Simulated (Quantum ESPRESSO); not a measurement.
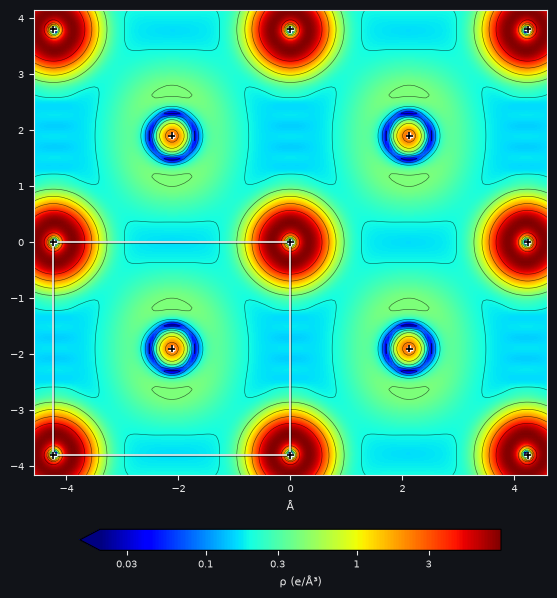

The valence electron density on a plane through atoms (crosses mark nuclei in the plane).

The calculation used Kohn-Sham DFT of a periodic cell, PBEsol, GBRV 1.5 PBEsol in Quantum ESPRESSO 7.5.

Candidates:
A. Ti3Al, a = 2.93 Å, b = 2.93 Å, c = 9.23 Å, α = 90.00°, β = 90.00°, γ = 120.00°. Space group P-6m2; a cell that goes back to a database of computed crystals (as listed there, or changed since), not necessarily the ambient phase; computed pressure about −3 GPa in this cell.
B. TiSi, a = 3.63 Å, b = 4.24 Å, c = 3.80 Å, α = 90.00°, β = 90.00°, γ = 90.00°. Space group Cmmm; a cell that goes back to a database of computed crystals (as listed there, or changed since), not necessarily the ambient phase; computed pressure about −4 GPa in this cell.
C. Ti2C, a = 3.08 Å, b = 3.08 Å, c = 14.44 Å, α = 90.00°, β = 90.00°, γ = 120.00°. Space group R-3m; a cell that goes back to a database of computed crystals (as listed there, or changed since), not necessarily the ambient phase; computed pressure about −5 GPa in this cell.

Which system is this?

Answer. Candidate B: TiSi on the (100) plane of the conventional cell, which holds Ti and Si. Ti–Si (2.85 Å): ρ at the midpoint is about 0.23 e/Å³.

Time and hardware: 3 timed runs behind this (PBEsol single point; inputs of 2 to 4 atoms) needed 17 to 58 s of wall time each, on 2 MPI ranks of various AMD EPYC, Arm Neoverse and Intel Xeon processors. The hosts were shared with other jobs, which can slow a run.
